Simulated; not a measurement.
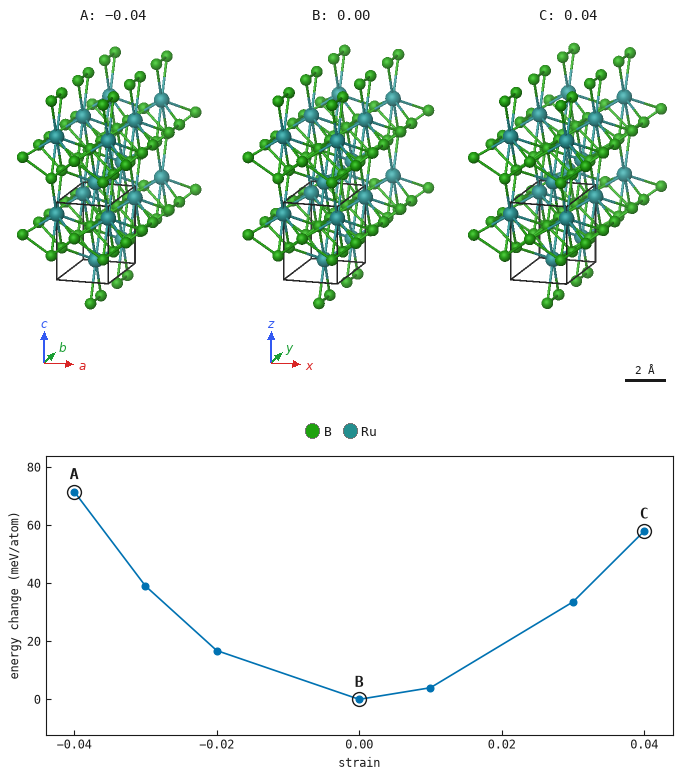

A scan of solid B2Ru (Pmmn): the cell is strained equally along x and y, with the atoms kept at their fractional coordinates. x, y and z are the Cartesian axes of the input. The lettered frames are marked on the plot. A ball-and-stick model of the cell of the calculation, repeated 1 × 2 × 2 with one cell outlined, seen slightly off an axis.

The calculation used DFT PBEsol, scalar-relativistic, plane waves, PAW. (plane-wave cutoff 420 eV; k-point mesh 16 × 10 × 12; occupations gaussian; smearing width 0.15 eV; no spin polarisation). Energies (free energies at the smearing named) are counted from the relaxed crystal.

Describe the profile.

Answer. Of the computed points the lowest is at the strain 0.00, 0.0 meV/atom. The end points stand at 71.6 meV/atom (−0.04) and 58.0 meV/atom (0.04). The curvature at zero strain, (1/V) d²E/dε², is about 1500 GPa; it is C₁₁ + C₂₂ + 2C₁₂ with clamped ions. The distortion keeps the space group Pmmn. At the strain −0.04 the cell of the drawing goes a 2.852 → 2.738 Å, b 4.623 → 4.438 Å.

The computed points:

```csv
strain,energy change (meV/atom)
−0.040,71.6
−0.030,39.1
−0.020,16.8
0.000,0.0
0.010,4.0
0.030,33.6
0.040,58.0
```

Cost: 7 of the runs behind this (PBEsol single point; inputs of 6 atoms) needed 25 to 38 s of wall time each (median 29 s), on one thread of Intel Xeon Platinum 8259CL (Skylake/Cascade Lake). Launch command: `dft run input.yaml --threads 1 --pin off --max-ram 2560MiB --backend cpu --events-out ev --progress --plain --runs-dir out`. The hosts were shared with other jobs. The program was a development build.
